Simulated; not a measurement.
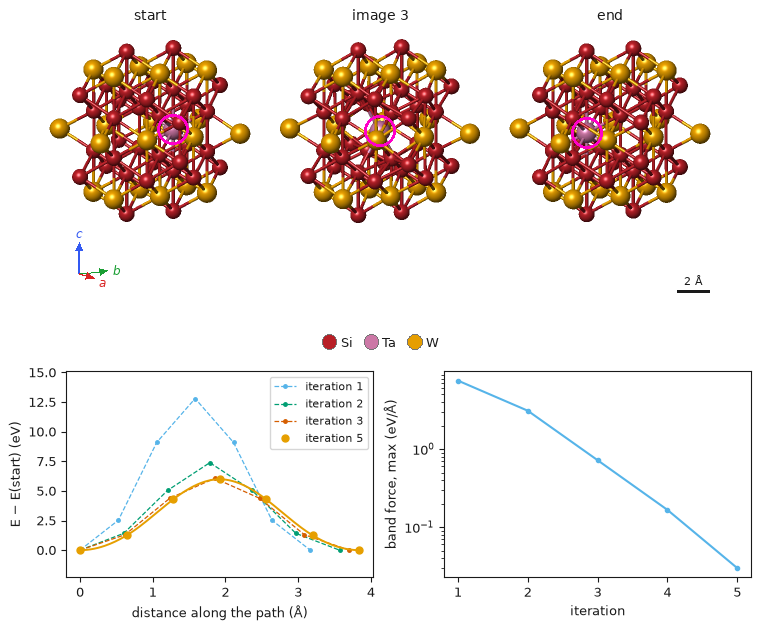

NEB run on a defect cell of composition TaSi$_{16}$W$_{6}$ (23 atoms in the cell). Images are numbered from 0 (start) to 6 (end). The plot follows the band through its iterations. A ball-and-stick model of the atoms within 5.8 Å of the middle of the path, seen slightly off an axis. The moving atom is ringed, with any periodic copies. Bonds to atoms that aren't drawn are left out.

Theory: DFT PBE, scalar-relativistic, plane waves, PAW. Settings: plane-wave cutoff 420 eV; k-point mesh 4 × 4 × 3; Gaussian smearing 0.1 eV; 5 movable images; climbing image.

**Judge this run.**

The run is converged, with reservations. The band converged in 5 iterations. The largest component of the band force went from 7.5 to 0.03 eV/Å. The climbing image converged on the top of the path. Its curvatures weren't checked. The first iteration put the highest image at 12.80 eV. The barrier is about 5.99 eV in both directions, with image 3 at the top; the ends have the same energy.

Limits of the set-up: the periodic images lie only 6.5 Å apart, so the values are limited by the cell's size.

The run took 13 min on 4 threads of Intel(R) Xeon(R) Processor @ 2.70GHz, with other jobs on the host, peak memory 3.7 GiB.
